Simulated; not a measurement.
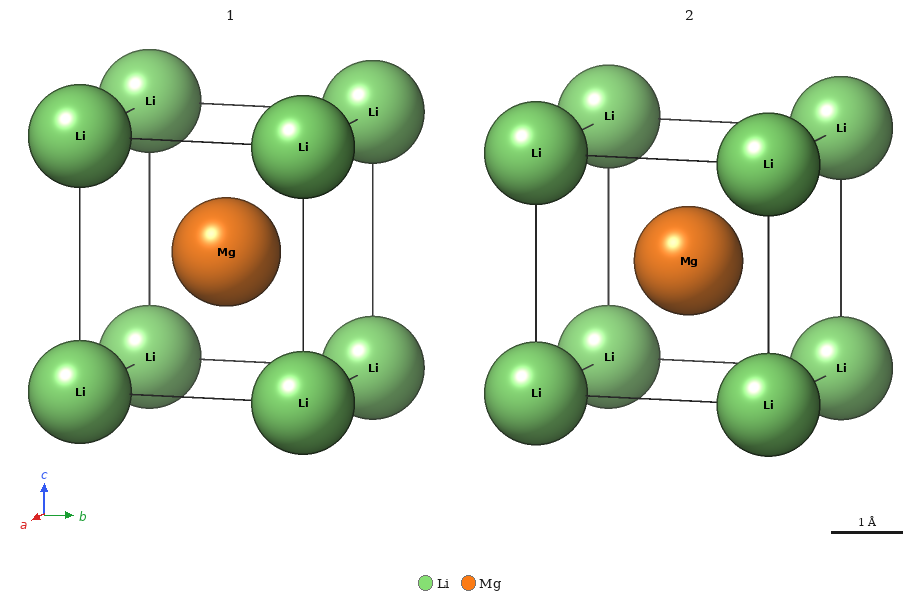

Two geometries of a crystal of LiMg: one is the relaxed structure, the other was perturbed away from it. The picture is a spheres-only view of the cell of the calculation, seen slightly off an axis.

Method: DFT r2SCAN, scalar-relativistic, plane waves, PAW. Settings: plane-wave cutoff 500 eV; k-point mesh 12 × 12 × 12; occupations gaussian; smearing width 0.1 eV; no spin polarisation.

### Which is the distorted one, and what does the distortion cost?

Structure 1 is the perturbed one. Biaxial strain in the a–b plane, −4.0 %, is applied. The c axis and the atoms are relaxed. It costs 5.5 meV per atom. Pressure: 0.0 GPa before, 0.6 GPa after. The principal stresses (compression positive) are 0.0 GPa along c and 0.9 GPa across it. The drawn cell changes as follows: a = b 3.432 → 3.295 Å (−4.0 %), c 3.430 → 3.652 Å (+6.5 %); the volume changes by −1.9 %. No atom moves by more than 0.005 Å relative to the cell. Some distances before and after: Mg–Mg 3.431 → 3.295 to 3.652 Å, Li–Mg 2.972 → 2.960 Å. The space group (tolerance 0.01 Å) goes from Pm-3m (No. 221) to P4/mmm (No. 123).

Wall times with 2 atoms in the input, where recorded: r2SCAN single point, 6.2 s; r2SCAN cell relaxation, 65 s. They ran on one thread (processor not recorded). The times give a sense of scale, and aren't a controlled comparison. The program was a development build.
